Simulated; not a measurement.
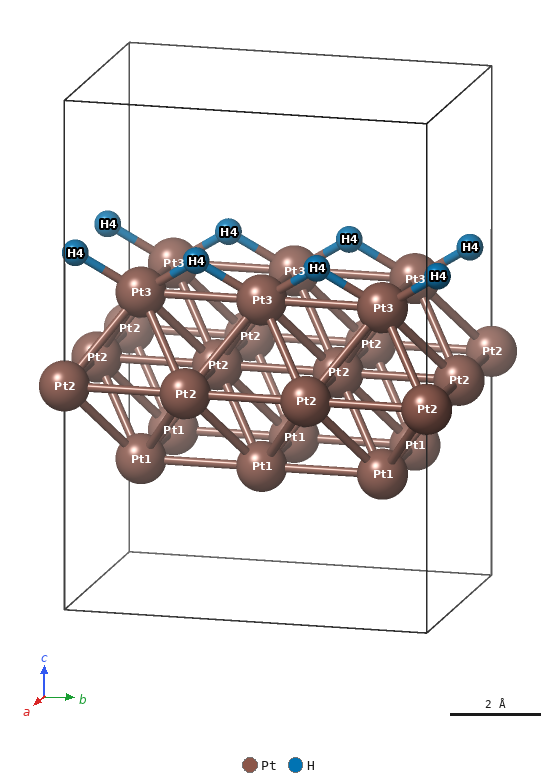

**Figure 1.** The starting structure (ball-and-stick view of the 2 × 3 repeat of the cell, with the vacuum cut short, seen slightly off an axis; atoms are numbered from 1 in the order of the input). An atom can appear more than once, as a periodic image.

Geometry relaxation of Pt$_{3}$H (part 1 of 2)

The run: geometry relaxation of Pt$_{3}$H (slab, 4 atoms in the cell). Method and program: DFT PBE, scalar-relativistic, plane waves, PAW, PAW set soft_1, no spin polarisation.

The structure derives from an entry of the Crystallography Open Database. The input holds or restrains some coordinates. Figures and captions count atoms from 1; the log counts them from 0 in places.

### What the program printed
```
Engine: dft, x86_64-unknown-linux-gnu
Pseudopotentials: kind: paw
Pseudopotential: Pt, paw, valence charge 18, recommended cutoff 420 eV (normal), [file]
Pseudopotential: H, paw, valence charge 1, recommended cutoff 420 eV (normal), [file]
Functional definition: PBE
  parameter kappa = 0.804
  parameter beta = 0.06672455060314922
  exchange = pbe_x(kappa = kappa, mu = beta*pi^2/3)
  correlation = pbe_c(beta = beta)
Crystal: 4 atoms, lattice volume = 152.492 Å³
Basis set: ecut = 420 eV, 2997 PW (Γ), exchange–correlation on 40×40×270 points (8 copies of the dense FFT grid, shifted against one another)
Bands: 33, of which v1, the nominal top of the filled ones, is band 28 counted from 1 (27 counted from 0)
Symmetry: 2 space group operations
Space group: Pm (ITA 6), of the structure as read, at distance tolerance 5.3e-5 Å
k-points: 25 of 81 (time reversal used)
Non-local potential: Pt, projectors of the file, l = 0: 3, l = 1: 2, l = 2: 2, l = 3: 1
Non-local potential: H, projectors of the file, l = 0: 2, l = 1: 1
PAW form: soft (Blöchl's): semilocal exchange-correlation on the pseudo side does not see the compensation charge
PAW one-centre angular grid: Pt, 590 points (default); XC on 64 Gauss nodes
PAW one-centre angular grid: H, 110 points (default); XC on 64 Gauss nodes
Initial density: superposition of atomic densities (neutral atoms: chi_scale 0, normalization atom)
Initial wavefunctions: pseudopotential atomic-orbital guess
Functional: x = pbe(κ = 0.804, μ = 0.2195149727645171), c = pbe(β = 0.06672455060314922)
SCF iter   1: F=—  HF=-37590.024954 eV  |F-HF|=—  |Δ(HF+E_count)|=         —  Δρ=5.49e-2  dr2=5.27e0  ethr=3.10e-3  p=-0.000 e·Å  D=-3.93e-6 V/Å  ΔV_dip=0.00 eV  dr2_dipole=6.98e-3  V_vac-E_F(+/−)=4.78/4.78 eV  ⟨swp⟩=7.8  Hψ=3781  notcnv=0
efield: sawtooth ramp at fractional position 0.8102 (placed from the atoms, in the widest stretch of the axis that holds none; the zero of the levels goes with the place), width 0.0400; the density the first Hamiltonian is built on has a dipole p = -0.000 e·Å; the dipole correction subtracts the counter field D = -3.93e-6 V/Å, which shifts the + side's vacuum level by +0.00 eV against the − side's; the planar-averaged density in the ramp window peaks in size at 9.9e-6 e/Å³
preconditioner: auto → LDOS  [metal: Δε(μ)=0.037 eV  Ē_g=7.009 eV  σ=0.100 eV  W_gap=0.20  n_scr=26 (ndim 8)  ℏωp=16.7 eV  f_vac=0.604  D(μ)=5.68/eV (n_scr^D=50)  β→1.0]
SCF iter   2: F=—  HF=-37589.673956 eV  |F-HF|=—  |Δ(HF+E_count)|=   3.51e-1  Δρ=4.41e-2  dr2=3.42e0  ethr=3.10e-3  p=-0.041 e·Å  D=-4.82e-2 V/Å  ΔV_dip=0.93 eV  dr2_dipole=2.48e-1  V_vac-E_F(+/−)=6.77/5.83 eV  ⟨swp⟩=3.0  Hψ=2301  notcnv=0  defer=13
SCF iter   3: F=—  HF=-37588.771360 eV  |F-HF|=—  |Δ(HF+E_count)|=   9.03e-1  Δρ=9.23e-3  dr2=2.16e-1  ethr=3.10e-3  p=0.002 e·Å  D=1.91e-3 V/Å  ΔV_dip=-0.04 eV  dr2_dipole=2.73e-3  V_vac-E_F(+/−)=5.57/5.61 eV  ⟨swp⟩=2.0  Hψ=1704  notcnv=0  defer=14
SCF iter   4: F=—  HF=-37588.748710 eV  |F-HF|=—  |Δ(HF+E_count)|=   2.26e-2  Δρ=4.16e-3  dr2=1.16e-1  ethr=3.92e-4  p=0.003 e·Å  D=3.01e-3 V/Å  ΔV_dip=-0.06 eV  dr2_dipole=4.23e-3  V_vac-E_F(+/−)=5.55/5.60 eV  ⟨swp⟩=2.2  Hψ=1485  notcnv=0  defer=14
SCF iter   5: F=—  HF=-37588.740868 eV  |F-HF|=—  |Δ(HF+E_count)|=   7.84e-3  Δρ=3.11e-3  dr2=3.55e-2  ethr=2.10e-4  p=0.006 e·Å  D=7.69e-3 V/Å  ΔV_dip=-0.15 eV  dr2_dipole=2.11e-3  V_vac-E_F(+/−)=5.56/5.71 eV  ⟨swp⟩=2.3  Hψ=1132  notcnv=0  defer=14
SCF iter   6: F=—  HF=-37588.738789 eV  |F-HF|=—  |Δ(HF+E_count)|=   2.08e-3  Δρ=1.03e-3  dr2=2.26e-3  ethr=6.45e-5  p=0.009 e·Å  D=1.08e-2 V/Å  ΔV_dip=-0.21 eV  dr2_dipole=2.53e-5  V_vac-E_F(+/−)=5.53/5.74 eV  ⟨swp⟩=1.6  Hψ=850  notcnv=0  defer=14
SCF iter   7: F=—  HF=-37588.738822 eV  |F-HF|=—  |Δ(HF+E_count)|=   3.26e-5  Δρ=3.38e-4  dr2=6.31e-4  ethr=4.10e-6  p=0.008 e·Å  D=9.44e-3 V/Å  ΔV_dip=-0.18 eV  dr2_dipole=7.91e-5  V_vac-E_F(+/−)=5.55/5.73 eV  ⟨swp⟩=2.0  Hψ=1254  notcnv=0  defer=14
SCF iter   8: F=—  HF=-37588.738880 eV  |F-HF|=—  |Δ(HF+E_count)|=   5.83e-5  Δρ=1.60e-4  dr2=2.20e-4  ethr=1.15e-6  p=0.007 e·Å  D=8.42e-3 V/Å  ΔV_dip=-0.16 eV  dr2_dipole=5.36e-5  V_vac-E_F(+/−)=5.57/5.73 eV  ⟨swp⟩=2.3  Hψ=1189  notcnv=0  defer=14
SCF iter   9: F=—  HF=-37588.738876 eV  |F-HF|=—  |Δ(HF+E_count)|=   4.45e-6  Δρ=9.65e-5  dr2=6.60e-5  ethr=4.00e-7  p=0.007 e·Å  D=8.46e-3 V/Å  ΔV_dip=-0.16 eV  dr2_dipole=1.35e-5  V_vac-E_F(+/−)=5.56/5.72 eV  ⟨swp⟩=1.1  Hψ=815  notcnv=0  defer=14
SCF iter  10: F=-37588.738864 eV  HF=-37588.738874 eV  |F-HF|=1.01e-5  |Δ(HF+E_count)|=   1.77e-6  Δρ=3.66e-5  dr2=9.50e-6  ethr=2.84e-8  p=0.007 e·Å  D=8.38e-3 V/Å  ΔV_dip=-0.16 eV  dr2_dipole=2.66e-6  V_vac-E_F(+/−)=5.56/5.72 eV  ⟨swp⟩=10.0  Hψ=4076  notcnv=0
SCF 1 converged in 10 iterations: F = -37588.738864 eV  dr2 = 9.50e-6
  greatest PAW one-centre occupation: 1.000 electrons in one spin orbital (limit 2), on the Pt atom at site 1 (counted from 0), in its partial waves of l = 0
relax step   1: F+E_penalty+E_count = -37588.73886381 eV  Δ(F+E_penalty+E_count) = +0.000e0 eV  max|allowed force component| = 3.219e-1 eV/Å  Δτ_max = 0.0000 Å  (10 SCF iters, dr2 threshold 1.56e-5 eV, accepted)
Initial density: handed on by an earlier stage of this run
Initial wavefunctions: those handed on with the density
iter 1 solved again at ethr=1.54e-5 eV; its pass at ethr=3.10e-3 eV (dr2=8.49e-3 eV) is discarded
SCF iter   1: F=—  HF=-37588.748001 eV  |F-HF|=—  |Δ(HF+E_count)|=         —  Δρ=1.76e-3  dr2=7.82e-3  ethr=1.54e-5  p=0.007 e·Å  D=8.38e-3 V/Å  ΔV_dip=-0.16 eV  dr2_dipole=1.33e-3  V_vac-E_F(+/−)=5.55/5.71 eV  ⟨swp⟩=2.0  Hψ=2723  notcnv=0  defer=14
efield: sawtooth ramp at fractional position 0.8102 (handed on by an earlier solve), width 0.0400; the density the first Hamiltonian is built on has a dipole p = 0.007 e·Å; the dipole correction subtracts the counter field D = 8.38e-3 V/Å, which shifts the + side's vacuum level by -0.16 eV against the − side's; the planar-averaged density in the ramp window peaks in size at 9.6e-6 e/Å³
preconditioner: auto → LDOS  [metal: Δε(μ)=0.016 eV  Ē_g=7.156 eV  σ=0.100 eV  W_gap=0.09  n_scr=26 (ndim 8)  ℏωp=16.7 eV  f_vac=0.606  D(μ)=6.32/eV (n_scr^D=52)  β→1.0]
SCF iter   2: F=—  HF=-37588.747752 eV  |F-HF|=—  |Δ(HF+E_count)|=   2.49e-4  Δρ=5.26e-4  dr2=1.77e-3  ethr=1.42e-5  p=0.007 e·Å  D=8.54e-3 V/Å  ΔV_dip=-0.17 eV  dr2_dipole=4.82e-4  V_vac-E_F(+/−)=5.55/5.71 eV  ⟨swp⟩=2.0  Hψ=1087  notcnv=0  defer=14
SCF iter   3: F=—  HF=-37588.747736 eV  |F-HF|=—  |Δ(HF+E_count)|=   1.65e-5  Δρ=3.24e-4  dr2=5.64e-4  ethr=3.21e-6  p=0.008 e·Å  D=9.57e-3 V/Å  ΔV_dip=-0.19 eV  dr2_dipole=1.09e-4  V_vac-E_F(+/−)=5.53/5.72 eV  ⟨swp⟩=2.0  Hψ=1086  notcnv=0  defer=14
SCF iter   4: F=—  HF=-37588.747700 eV  |F-HF|=—  |Δ(HF+E_count)|=   3.56e-5  Δρ=1.41e-4  dr2=1.29e-4  ethr=1.02e-6  p=0.008 e·Å  D=9.83e-3 V/Å  ΔV_dip=-0.19 eV  dr2_dipole=1.64e-5  V_vac-E_F(+/−)=5.53/5.72 eV  ⟨swp⟩=2.1  Hψ=1134  notcnv=0  defer=14
SCF iter   5: F=—  HF=-37588.747690 eV  |F-HF|=—  |Δ(HF+E_count)|=   1.01e-5  Δρ=4.96e-5  dr2=8.61e-6  ethr=2.34e-7  p=0.008 e·Å  D=9.74e-3 V/Å  ΔV_dip=-0.19 eV  dr2_dipole=5.34e-7  V_vac-E_F(+/−)=5.53/5.72 eV  ⟨swp⟩=2.4  Hψ=1292  notcnv=0  defer=14
SCF iter   6: F=-37588.747689 eV  HF=-37588.747689 eV  |F-HF|=2.79e-7  |Δ(HF+E_count)|=   9.77e-7  Δρ=1.04e-5  dr2=2.08e-7  ethr=1.18e-8  p=0.008 e·Å  D=9.77e-3 V/Å  ΔV_dip=-0.19 eV  dr2_dipole=7.14e-10  V_vac-E_F(+/−)=5.53/5.72 eV  ⟨swp⟩=11.3  Hψ=3846  notcnv=0
SCF 2 converged in 6 iterations: F = -37588.747689 eV  dr2 = 2.08e-7
relax step   2: F+E_penalty+E_count = -37588.74768939 eV  Δ(F+E_penalty+E_count) = -8.826e-3 eV  max|allowed force component| = 2.935e-2 eV/Å  Δτ_max = 0.0605 Å  (6 SCF iters, dr2 threshold 6.48e-6 eV, accepted)
SCF iter   1: F=—  HF=-37588.747754 eV  |F-HF|=—  |Δ(HF+E_count)|=         —  Δρ=1.51e-4  dr2=5.04e-5  ethr=1.09e-6  p=0.008 e·Å  D=9.77e-3 V/Å  ΔV_dip=-0.19 eV  dr2_dipole=8.92e-6  V_vac-E_F(+/−)=5.53/5.72 eV  ⟨swp⟩=2.6  Hψ=1619  notcnv=0
efield: sawtooth ramp at fractional position 0.8102 (handed on by an earlier solve), width 0.0400; the density the first Hamiltonian is built on has a dipole p = 0.008 e·Å; the dipole correction subtracts the counter field D = 9.77e-3 V/Å, which shifts the + side's vacuum level by -0.19 eV against the − side's; the planar-averaged density in the ramp window peaks in size at 9.1e-6 e/Å³
preconditioner: auto → LDOS  [metal: Δε(μ)=0.016 eV  Ē_g=7.164 eV  σ=0.100 eV  W_gap=0.09  n_scr=26 (ndim 8)  ℏωp=16.7 eV  f_vac=0.606  D(μ)=6.30/eV (n_scr^D=52)  β→1.0]
SCF iter   2: F=—  HF=-37588.747765 eV  |F-HF|=—  |Δ(HF+E_count)|=   1.15e-5  Δρ=4.50e-5  dr2=1.16e-5  ethr=9.16e-8  p=0.008 e·Å  D=9.67e-3 V/Å  ΔV_dip=-0.19 eV  dr2_dipole=2.46e-6  V_vac-E_F(+/−)=5.53/5.72 eV  ⟨swp⟩=2.0  Hψ=1393  notcnv=0
SCF iter   3: F=—  HF=-37588.747766 eV  |F-HF|=—  |Δ(HF+E_count)|=   6.08e-7  Δρ=3.27e-5  dr2=5.30e-6  ethr=2.11e-8  p=0.008 e·Å  D=9.63e-3 V/Å  ΔV_dip=-0.19 eV  dr2_dipole=1.06e-6  V_vac-E_F(+/−)=5.53/5.72 eV  ⟨swp⟩=2.0  Hψ=1202  notcnv=0
SCF iter   4: F=—  HF=-37588.747765 eV  |F-HF|=—  |Δ(HF+E_count)|=   5.11e-7  Δρ=1.55e-5  dr2=1.89e-6  ethr=9.64e-9  p=0.008 e·Å  D=9.57e-3 V/Å  ΔV_dip=-0.19 eV  dr2_dipole=2.26e-7  V_vac-E_F(+/−)=5.53/5.72 eV  ⟨swp⟩=2.1  Hψ=1257  notcnv=0
SCF iter   5: F=-37588.747765 eV  HF=-37588.747765 eV  |F-HF|=4.96e-8  |Δ(HF+E_count)|=   4.48e-8  Δρ=5.08e-6  dr2=9.77e-8  ethr=1.82e-10  p=0.008 e·Å  D=9.58e-3 V/Å  ΔV_dip=-0.19 eV  dr2_dipole=2.36e-8  V_vac-E_F(+/−)=5.53/5.72 eV  ⟨swp⟩=8.4  Hψ=4355  notcnv=0
SCF 3 converged in 5 iterations: F = -37588.747765 eV  dr2 = 9.77e-8
relax step   3: F+E_penalty+E_count = -37588.74776512 eV  Δ(F+E_penalty+E_count) = -7.573e-5 eV  max|allowed force component| = 9.710e-4 eV/Å  Δτ_max = 0.0053 Å  (5 SCF iters, accepted)
```

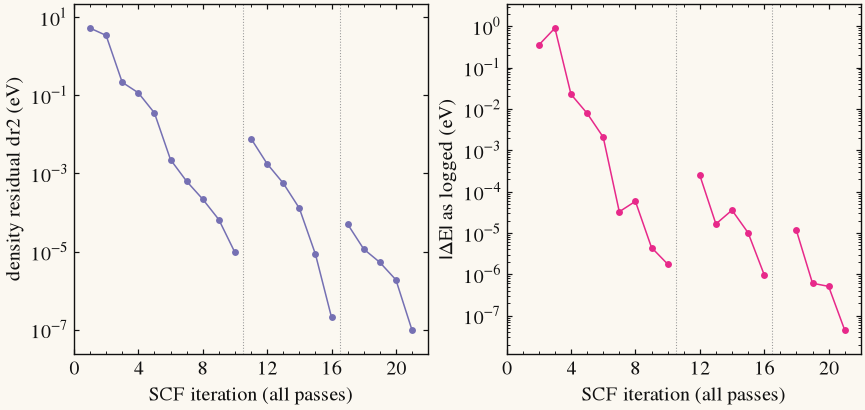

**Figure 2.** Convergence of the self-consistent field: density residual dr2 and size of the energy change against the SCF iteration. The dotted lines part the SCF passes of the relaxation: geometry steps, rejected trials and re-solves on a re-selected basis. The passes take 10, 6 and 5 iterations.

Timing: the PBE relaxation behind this (4 atoms in its input) needed 41 s of wall time on one thread of Intel Xeon Platinum 8259CL (Skylake/Cascade Lake), with a peak memory of 0.45 GiB. Launch command: `dft run input.yaml --threads 1 --pin off --max-ram 3072MiB --backend cpu --events-out ev --progress --plain --runs-dir out`. The host was shared, so the time is rough. The program was a development build.
